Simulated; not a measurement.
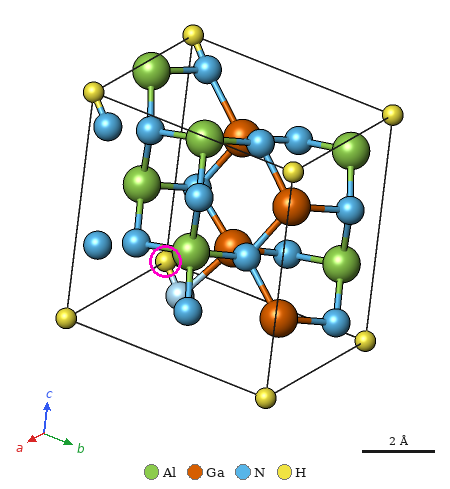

Ball-and-stick representation of a periodic structure, projected slightly off an axis. The simulation cell is outlined; an atom on or near a face, edge or corner is repeated at each equivalent position. The neighbours of the ringed atom that lie outside the box are added in fainter colours.

The lattice constants are a = 6.042 Å, b = 6.042 Å, c = 6.344 Å, α = 105.22°, β = 105.22°, γ = 116.66°.

The composition is Al4Ga4HN8.

> What are the neighbours of Ga?

Four N in a distorted tetrahedral arrangement at about 1.9 to 2.2 Å.

> What element is marked by the ring, and how is it coordinated?

It is the only hydrogen atom in the cell, bonded to one N at about 1.0 Å.

> What is the coordination of Al?

Each Al has four N in a distorted tetrahedral arrangement at about 1.9 to 2.0 Å.

> What is the topology of the bonding, in broad terms?

The bonds build a three-dimensional framework.

It goes back to a structure listed in the Materials Project, repeated into a supercell with a point defect put in. Later steps of the study changed the cell or its atoms. It went into a calculation with the program.

The PBE path search behind this (17 atoms in its input) took 64 s (wall time) on 4 threads of virtual AMD Turin (Zen 5), with a peak memory of 1 GiB. Command: `dft run input.yaml --threads 4 --pin off --max-ram 10240MiB --backend cpu --events-out ev --progress --plain --runs-dir out`. The host was shared with other jobs. The program was a development build.
